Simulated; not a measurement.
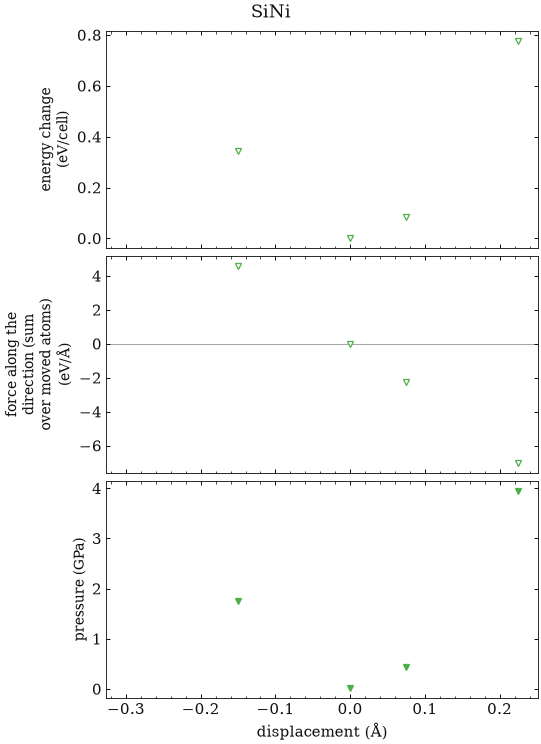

The figure shows the energy change, force along the direction (sum over moved atoms) and pressure against displacement for SiNi, space group Pnma (No. 62).

Structure:
```xyz
8
Lattice="5.1541 0.0000 0.0000 0.0000 3.3755 0.0000 0.0000 0.0000 5.6197" Properties=species:S:1:pos:R:3 pbc="T T T"
Si    1.6557    2.5316    0.4725
Si    0.9213    0.8439    3.2824
Si    4.2328    2.5316    2.3374
Si    3.4984    0.8439    5.1472
Ni    0.0424    0.8439    1.0592
Ni    2.5347    2.5316    3.8691
Ni    2.6194    0.8439    1.7506
Ni    5.1117    2.5316    4.5605
```

How it was computed, with an electronic-structure code: all atoms of one element of a crystal moved along a line, all else fixed, by plane-wave density functional theory with PAW datasets, free energies less that of the undisturbed cell, pressure positive in compression; scalar-relativistic. Level: PBE, no spin polarisation.

```json
{"setting": "wave cutoff", "value": "420 eV"}
{"setting": "k mesh", "value": "8×12×8"}
{"setting": "occupations", "value": "Gaussian"}
{"setting": "smearing width", "value": "0.15 eV"}
{"setting": "k shift", "value": "(0, 0, 0) (mesh steps)"}
{"setting": "start", "value": "relaxed"}
{"setting": "moved element", "value": "Ni"}
{"setting": "direction", "value": "(0, 0, 1) (Cartesian unit vector)"}
```

The point at displacement −0.300 Å is left out of the plot. What does the calculation give there?

```
displacement (Å)  energy change (eV/cell)  force along the direction (sum over moved atoms) (eV/Å)  pressure (GPa)
          -0.300                     1.40                                                      9.7           7.040
```

Keep in mind: no spin polarisation, a magnetic state may lie lower.

Run times: 5 of the runs behind this (PBE single point; inputs of 8 atoms) took 37 to 81 s of wall time each (median 53 s), on 2 threads of Arm Neoverse V2 or Intel Xeon at 2.5 GHz (Skylake/Cascade Lake). Launch command: `dft run input.yaml --threads 2 --pin off --max-ram 5120MiB --backend cpu --events-out ev --progress --plain --runs-dir out`. The hosts were shared with other jobs. The program was a development build.
